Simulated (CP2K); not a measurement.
System: RuN (space group F-43m).

Method: DFT in Gaussian orbitals with a plane-wave density, no spin polarisation; energies at scaled volumes of the given cell, shape and fractions fixed, counted from the fit's minimum, third-order Birch-Murnaghan fit (CP2K 2026.2). All runs: no spin polarisation.

- k mesh: 10×10×10
- occupations: Fermi–Dirac
- density cutoff: 6123 eV

Settings that differ: PBEsol: potentials GTH-PBE-with-UZH-TZVP-basis, smearing width 0.1 eV; LDA: potentials GTH-PADE-with-UZH-TZVP-basis, smearing width 0.01 eV.

Describe the result: the energy against volume, with one curve for each functional. The cases: PBEsol; LDA.

The fitted equilibrium volumes, smallest first, are LDA 11.254, PBEsol 11.545 Å³/atom. The fitted bulk moduli, smallest first, are PBEsol 287.4, LDA 308.7 GPa.

PBEsol:
| volume (Å³/atom) | energy (meV/atom) |
| --- | --- |
| 11.17 | 11.47 |
| 11.41 | 1.45 |
| 11.65 | 0.81 |
| 11.89 | 8.53 |
| 12.12 | 23.70 |
| 12.36 | 45.50 |
| 12.60 | 73.19 |

LDA:
| volume (Å³/atom) | energy (meV/atom) |
| --- | --- |
| 11.17 | 1 |
| 11.41 | 2 |
| 11.65 | 12 |
| 11.89 | 31 |
| 12.12 | 56 |
| 12.36 | 88 |
| 12.60 | 126 |

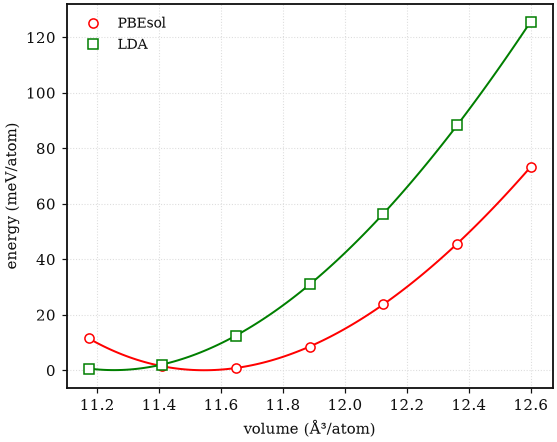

Wall-clock times with 2 atoms in the input: PBEsol equation of state, 10 min on one thread of Intel Xeon Platinum 8259CL (Skylake/Cascade Lake); LDA equation of state, 23 min on one thread of AMD EPYC 7R43 (Zen 3). This isn't a like-for-like benchmark. The hosts were shared with other jobs, which can slow a run.
